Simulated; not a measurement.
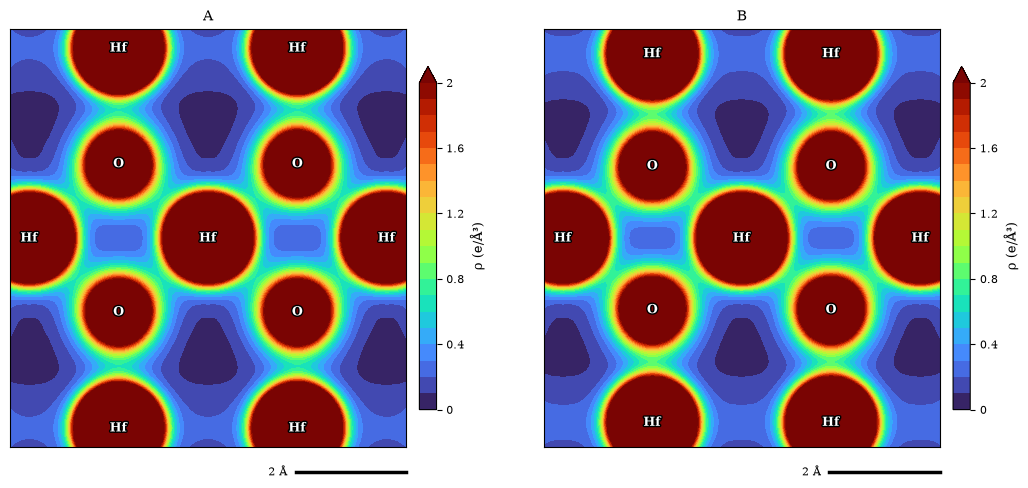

HfO2. The valence pseudo-density of two cells that differ in size and shape, on the (110) plane of each (indices in the axes of the calculation cell), at one length scale and on one colour scale; one has 12.0 and the other 12.7 Å³ an atom.

Space group P4₂/mnm; a cell that goes back to a database of computed crystals (as listed there, or changed since), not necessarily the ambient phase.

Method: DFT LDA, scalar-relativistic, plane waves, PAW.

The density is the valence pseudo-density of a PAW calculation; it isn't the true density close to the nuclei.

The larger cell:

```yaml
crystal:
  lattice:
    - [4.86073, 0.00000, 0.00000]
    - [0.00000, 4.86073, 0.00000]
    - [0.00000, 0.00000, 3.23361]
  atoms:
    - { symbol: Hf, position: [0.00000, 0.00000, 0.00000] }
    - { symbol: Hf, position: [0.50000, 0.50000, 0.50000] }
    - { symbol: O, position: [0.19511, 0.80489, 0.50000] }
    - { symbol: O, position: [0.30489, 0.30489, 0.00000] }
    - { symbol: O, position: [0.69511, 0.69511, 0.00000] }
    - { symbol: O, position: [0.80489, 0.19511, 0.50000] }
```

The smaller cell: a = 4.717 Å, b = 4.717 Å, c = 3.234 Å, α = 90.00°, β = 90.00°, γ = 90.00°.

> Which is the denser cell? Describe the effect of the change.

Panel B is the smaller cell, by 6 % in volume. From the larger cell to the smaller, the shortest Hf–O contact goes from 2.10 to 2.03 Å, and the density at its midpoint from 0.74 to 0.88 e/Å³; the pressure goes from −10 to 2.6 GPa; the Kohn–Sham gap goes from 3.7 eV to 3.9 eV.

Cost: of two timed runs behind this (LDA single point; inputs of 6 atoms), the shorter took 6 s of wall time and the longer 6.6 s, on 2 threads of Intel Xeon Platinum 8259CL (Skylake/Cascade Lake). Launch command: `dft run input.yaml --threads 2 --pin off --max-ram 5120MiB --backend cpu --events-out ev --progress --plain --runs-dir out`. The hosts were shared, and the program was a development build.
